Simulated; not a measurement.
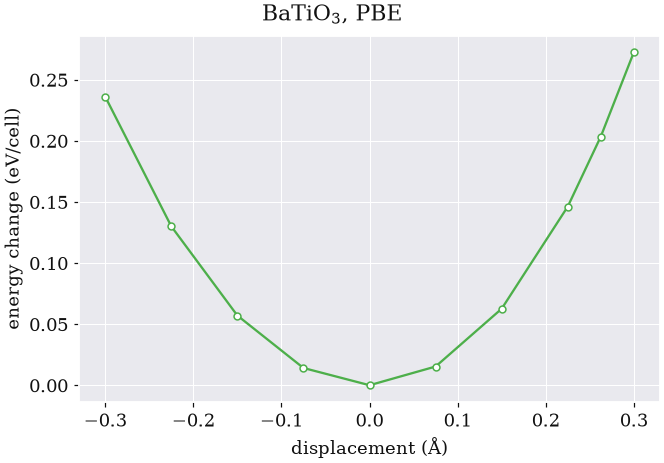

The figure shows the energy change against displacement for BaTiO₃, space group Amm2 (No. 38).

Starting cell:
```yaml
crystal:
  lattice:
    - [4.00822, 0.00000, 0.00000]
    - [0.00000, 2.87328, 2.88592]
    - [0.00000, -2.87328, 2.88592]
  atoms:
    - { symbol: Ba, position: [0.00000, 0.00808, 0.00808] }
    - { symbol: Ti, position: [0.50000, 0.51971, 0.51971] }
    - { symbol: O, position: [0.00000, 0.49163, 0.49163] }
    - { symbol: O, position: [0.50000, 0.49381, 0.98300] }
    - { symbol: O, position: [0.50000, 0.98300, 0.49381] }
```

Method: all atoms of one element of a crystal moved along a line, all else fixed, by plane-wave density functional theory with PAW datasets, free energies less that of the undisturbed cell; scalar-relativistic. Level: PBE+U, no spin polarisation.

wave cutoff 420 eV; k mesh 6×6×6; occupations Gaussian; smearing width 0.05 eV; k shift (0, 0, 0) (mesh steps); start relaxed; moved element Ba; direction (0, 0, 1) (Cartesian unit vector).

Is the given structure stable along this path?

Yes: the energy rises on both sides of the starting structure, which is therefore a minimum along this path.

What does the calculation give for the harmonic force constant k (E = k x²/2 near the start)?

5.2 eV/Å².

The computed values:

```
displacement (Å)  energy change (eV/cell)
         -0.3000                   0.2361
         -0.2250                   0.1300
         -0.1500                   0.0570
         -0.0750                   0.0141
          0.0000                   0.0000
          0.0750                   0.0153
          0.1500                   0.0626
          0.2250                   0.1462
          0.2625                   0.2035
          0.3000                   0.2725
```

Run times: 10 of the runs behind this (PBE+U single point; inputs of 5 atoms) took 14 to 17 s of wall time each (median 15 s), on one thread of Arm Neoverse V2. Launch command: `dft run input.yaml --threads 1 --pin off --max-ram 2560MiB --backend cpu --events-out ev --progress --plain --runs-dir out`. The hosts were shared, and the program was a development build.
